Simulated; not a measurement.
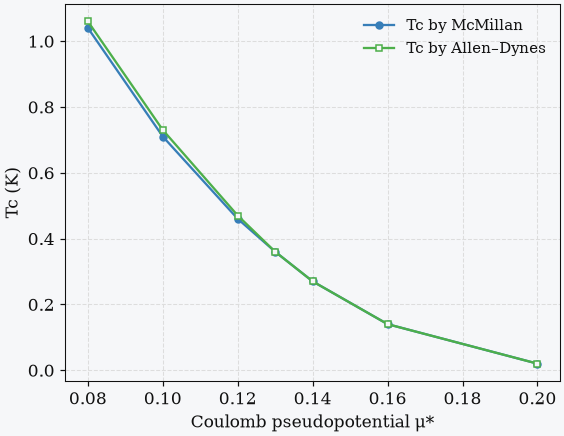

Plotted: Tc by McMillan and Tc by Allen–Dynes against Coulomb pseudopotential μ* for InPd, space group Pm-3m (No. 221).

Cell as given: a = 3.249 Å, b = 3.249 Å, c = 3.249 Å, α = 90.00°, β = 90.00°, γ = 90.00°; 2 atoms.

Computed with an electronic-structure code: plane-wave density functional theory, PAW datasets, Methfessel-Paxton smearing 0.2 eV: electron-phonon coupling from a displaced supercell and closed forms of the transition temperature against the Coulomb pseudopotential; spin fluctuations left out. Level: PBEsol, no spin polarisation.

- PAW set: soft_2
- wave cutoff: 420 eV
- k mesh: 10×10×10
- supercell: (2, 2, 2)
- fine mesh: 20×20×20

Read off the course of the Tc by McMillan.

It falls from 1.04 K at Coulomb pseudopotential μ* 0.08 to 0.02 K at 0.20.

How does the Tc by Allen–Dynes vary with Coulomb pseudopotential μ*?

It falls from 1.06 K at Coulomb pseudopotential μ* 0.08 to 0.02 K at 0.20.

Limits of the calculation: no spin-orbit coupling, which matters for these elements; not converged in the fine mesh; small supercell, couplings not converged in it.

The computed values:

```tsv
Coulomb pseudopotential μ*	Tc by McMillan (K)	Tc by Allen–Dynes (K)
0.08	1.04	1.06
0.10	0.71	0.73
0.12	0.46	0.47
0.13	0.36	0.36
0.14	0.27	0.27
0.16	0.14	0.14
0.20	0.02	0.02
```

Timing: the PBEsol phonon run behind this needed 43 s on 8 threads of Intel Xeon Platinum 8259CL (Skylake/Cascade Lake), with a peak memory of 2.5 GiB. Launch command: `dft run input.yaml --threads 8 --pin off --max-ram 15360MiB --backend cpu --events-out ev --progress --plain --runs-dir out`. The host was shared, and the program was a development build.
